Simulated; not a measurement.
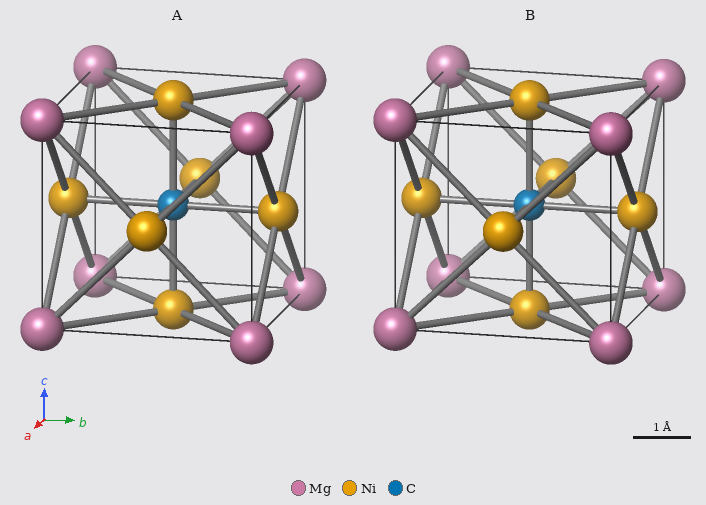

Two geometries of solid MgNi$_{3}$C (built on the MgNi3C-type type): one is the relaxed structure, the other was perturbed away from it. Style: ball-and-stick. Shown: the cell of the calculation, slightly off an axis.

All numbers below come from DFT PBE, spin-orbit coupling, plane waves, PAW. Settings: plane-wave cutoff 420 eV; k-point mesh 8 × 8 × 8; occupations gaussian; smearing width 0.05 eV; spin-orbit.

Q: Which is the distorted one, and what does the distortion cost?

A: Structure B is the perturbed one. The cell is strained by +3.0 % along b and none across it (volume +3.0 %), the atoms keeping their fractional coordinates. No relaxation follows. It costs 8.6 meV per atom. The pressure goes from 0.0 to −4.7 GPa. The principal stresses (compression positive) are −8.0 GPa along b and −3.0 GPa across it. All forces vanish by symmetry. The absolute magnetisation per cell goes from 0.28 to 0.30 μB (net moment 0.27 and 0.29 μB). Both are metals. Among the bonded contacts that change: C–Ni 1.910 → 1.910 to 1.967 Å, Mg–Ni 2.700 → 2.700 to 2.741 Å. The space group (tolerance 0.01 Å) goes from Pm-3m (No. 221) to P4/mmm (No. 123).

Run times: of two timed runs behind this (PBE single point with spin-orbit coupling; inputs of 5 atoms), the shorter took 60 s of wall time and the longer 2.2 min, on 4 threads of Arm Neoverse V2. The hosts were shared, so the times are rough. The program was a development build.
